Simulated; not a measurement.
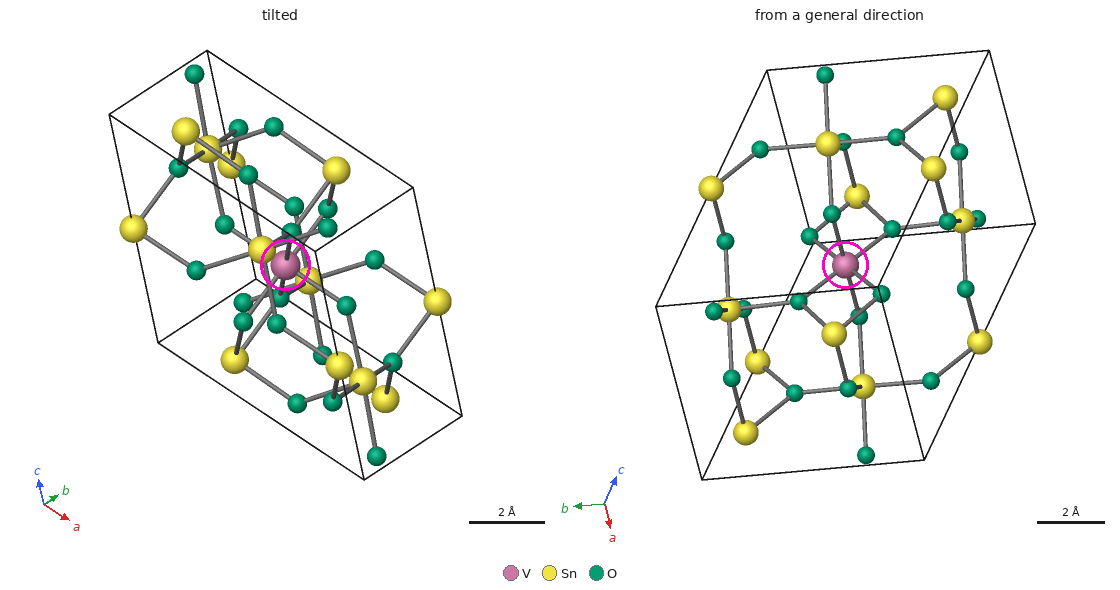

The image is a ball-and-stick drawing of a crystal, viewed slightly off an axis and from a general direction. The wireframe shows the supercell. The host is SnO2, in a cell of 24 sites, and the cell is neutral. A ring marks the defect's site.

> What kind of defect was put in?

Vanadium on a tin site (a substitutional impurity). It is bonded to six O in a distorted octahedral arrangement at about 2.0 Å. Some metal-metal contacts may not be counted.

Electronic-structure method: DFT PBE, scalar-relativistic, plane waves, PAW. Parameters: a 420 eV plane-wave basis, a 3×3×3 mesh of k-points, Gaussian smearing of 0.02 eV, collinear spins.

> Is there a net moment in the defective cell?

Yes, a net moment of 0.9 μB per cell in this solution.

The atoms were relaxed in the host's cell with the program, DFT PBE, scalar-relativistic, plane waves, PAW.

Time and hardware: the PBE relaxation behind this (24 atoms in its input) took 56 s of wall time on 8 threads of Arm Neoverse V1, with a peak memory of 1.8 GiB. The machine was shared with other jobs. The program was a development build.
